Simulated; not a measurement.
# WN₂: 6 runs along one coordinate

System: WN₂ (6 atoms in the cell).
Method: DFT PBE, scalar-relativistic, plane waves, PAW, PAW set soft_1, no spin polarisation.

The 6 runs differ only in the geometry, by a strain of the cell at fixed fractional positions. Against run 3, the strain is εzz = η. The structure derives from a Materials Project entry.

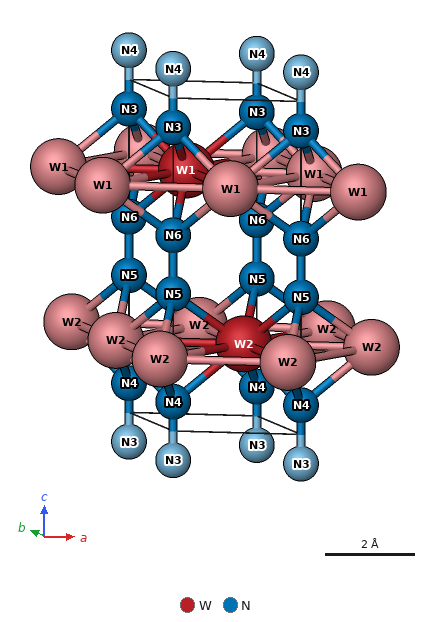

Figure 1. The structure of run 3 (ball-and-stick view of the cell of the calculation, seen slightly off an axis; neighbours outside the cell are drawn fainter; atoms are numbered from 1 in the order of the input). An atom can appear more than once, as a periodic image.

**Input of run 3**
```yaml
crystal:
  lattice:
    - [2.9311249841, 0.0, 0.0]
    - [-1.4655624921, 2.5384286979, 0.0]
    - [0.0, 0.0, 7.604383026]
  atoms:
    - { symbol: W, position: [0.3333333333, 0.6666666667, 0.75] }
    - { symbol: W, position: [0.6666666667, 0.3333333333, 0.25] }
    - { symbol: "N", position: [0.0, 0.0, 0.9122124047] }
    - { symbol: "N", position: [0.0, 0.0, 0.0877875953] }
    - { symbol: "N", position: [0.0, 0.0, 0.4122124047] }
    - { symbol: "N", position: [0.0, 0.0, 0.5877875953] }
basis:
  ecutwfc: 520.0
kpoints:
  mp_grid: { grid: [12, 12, 4] }
hamiltonian:
  xc: pbe
  pseudopotentials: { kind: paw, paw: { folder: soft_1 } }
scf:
  occupations: { method: gaussian, width: 0.05 }
output:
  forces: true
  stress: true
  eigenvalues: true
```

Command:
```bash
dft run input.yaml --threads 2 --pin off --max-ram 4096MiB --backend cpu --events-out ev --progress --plain --runs-dir out
```

Run 5 differs from it as follows:
```diff
-    - [0.0, 0.0, 7.604383026]
+    - [0.0, 0.0, 8.1493884645]
```

**Results, with one run withheld**

```csv
run,strain parameter η (%),"free energy per atom, from the lowest run given (meV)",pressure (GPa),gap on the mesh (eV)
1,−4.7814,185.36,40.78,1.11
2,−2.3958,76.24,25.07,1.19
3,0.0000,12.52,11.46,1.20
4,4.7712,0.00,−10.14,1.05
5,7.1670,?,?,?
6,9.5526,108.18,−25.73,0.55
```

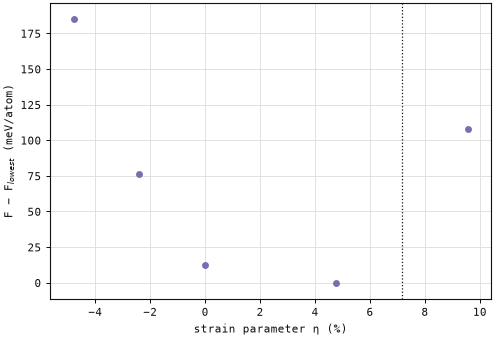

Figure 2. Free energy per atom of the runs given; the dotted line marks run 5.

Fit the runs given and predict run 5.

A cubic polynomial in the coordinate, fitted to the 5 runs given, misses them by at most 0.17 meV per atom. With x = η − 1.4293, it reads F = −6.3022 − 8.2837 x + 3.2527 x² − 0.061338 x³ (meV per atom). At run 5 it gives 41.66 meV per atom, and the run itself gives 41.26. The fit has its minimum at η = 2.7522 %. The gap on the mesh lies between 0.55 eV (run 6) and 1.20 eV (run 3); run 5 has 0.80 eV. These are gaps of this functional on this mesh, which can miss the band edges; they aren't the measured gap.

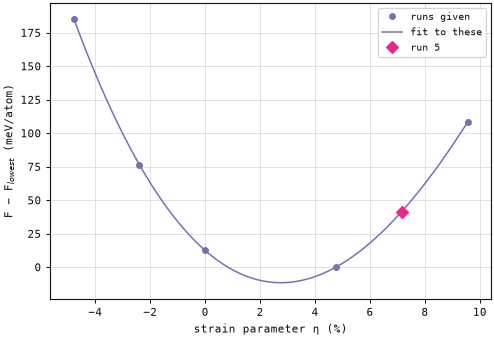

Figure 3. The fit and the withheld run.

**Output, shortened to warnings, some set-up lines, iterations and results (run 5)**
```
Basis set: ecut = 520 eV, 1651 PW (Γ), exchange–correlation on 48×48×128 points (8 copies of the dense FFT grid, shifted against one another)
Symmetry: 24 space group operations
k-points: 57 of 576
Initial density: superposition of atomic densities (chi_scale 0.1, normalization cell, long waves kept (reshape's long-wave potential 0.01 eV rms))
[...]
SCF iter   1: F=—  HF=-22310.237889 eV  |F-HF|=—  |Δ(HF+E_count)|=         —  Δρ=9.55e-2  dr2=4.11e0  ethr=3.10e-3  ⟨swp⟩=6.0  Hψ=7473  notcnv=0
SCF iter   2: F=—  HF=-22309.315106 eV  |F-HF|=—  |Δ(HF+E_count)|=   9.23e-1  Δρ=4.61e-2  dr2=9.77e-1  ethr=3.10e-3  ⟨swp⟩=2.0  Hψ=3077  notcnv=0  defer=94
SCF iter   3: F=—  HF=-22309.075648 eV  |F-HF|=—  |Δ(HF+E_count)|=   2.39e-1  Δρ=8.97e-3  dr2=4.63e-2  ethr=2.04e-3  ⟨swp⟩=2.0  Hψ=2662  notcnv=0  defer=94
SCF iter   4: F=—  HF=-22309.079274 eV  |F-HF|=—  |Δ(HF+E_count)|=   3.63e-3  Δρ=1.77e-3  dr2=2.40e-3  ethr=9.64e-5  ⟨swp⟩=2.6  Hψ=2776  notcnv=0  defer=94
SCF iter   5: F=—  HF=-22309.080827 eV  |F-HF|=—  |Δ(HF+E_count)|=   1.55e-3  Δρ=3.80e-4  dr2=6.43e-5  ethr=5.00e-6  ⟨swp⟩=2.0  Hψ=2520  notcnv=0  defer=37
SCF iter   6: F=—  HF=-22309.080933 eV  |F-HF|=—  |Δ(HF+E_count)|=   1.05e-4  Δρ=4.45e-5  dr2=5.54e-7  ethr=1.34e-7  ⟨swp⟩=2.0  Hψ=2555  notcnv=0  defer=37
SCF iter   7: F=-22309.080934 eV  HF=-22309.080934 eV  |F-HF|=2.75e-8  |Δ(HF+E_count)|=   1.10e-6  Δρ=6.26e-6  dr2=1.21e-8  ethr=2.08e-10  ⟨swp⟩=9.1  Hψ=7565  notcnv=0
SCF 1 converged in 7 iterations: F = -22309.080934 eV  dr2 = 1.21e-8
SCF converged after 7 iterations
Free energy (F): -22309.080934 eV
Harris-Foulkes:  -22309.080934 eV  (|F-HF|=2.75e-8)
Internal energy: -22309.080934 eV  (E = F + TS)
E sigma→0 (E₀):  -22309.080934 eV
Fermi energy:    16.632919 eV
--- Per-component energies (eV) ---
  E_band       = -227.590355
  E_kinetic    = 1347.257077
  E_local      = -2035.848604  (includes V_loc(G=0)·N_el)
  E_nonlocal   = 87.320873
  E_hartree    = 766.677683
  E_xc         = -768.129375
  E_vxc        = -757.606937  (∫ρ·V_xc dr)
  E_paw        = -17665.211312  (= ΣΔE_a)
  E_vpaw       = -402.066344  (= ΣTr[D̂ρ^β])
  E_aug_tail   = -0.000088  (compensation charges beyond the density's cutoff)
  E_ewald      = -4041.147188
  E_smearing   = -0.000000  (= −TS)
  E_closure    = 0.000000  (closes the sum)
  Σ components = -22309.080934   (vs F -22309.080934, Δ=0.00e0)
--- Forces (eV/Å), atoms counted from 1 ---
  atom   1  W      0.00000000     0.00000000     0.00000000
  atom   2  W     -0.00000000    -0.00000000    -0.00000000
  atom   3  N      0.00000000     0.00000000    -0.59241877
  atom   4  N     -0.00000000     0.00000000     0.59241877
  atom   5  N     -0.00000000    -0.00000000    -0.59241877
  atom   6  N      0.00000000     0.00000000     0.59241877
  max |Σ_I F_I| component: 3.33e-16 eV/Å
--- Stress (GPa, compression-positive) ---
       -8.466292       0.000000      -0.000000
       -0.000000      -8.466292      -0.000000
       -0.000000      -0.000000     -38.951633
  P = ⅓ Tr σ = -18.6281 GPa (-186.281 kbar)
```

Notes: Spin–orbit coupling is left out, which matters for W.

Cost: 6 timed runs behind this (PBE single point; inputs of 6 atoms) took 6.3 to 7.3 s of wall time each (median 6.7 s), on 2 threads of Arm Neoverse N1. The hosts were shared, and the program was a development build.
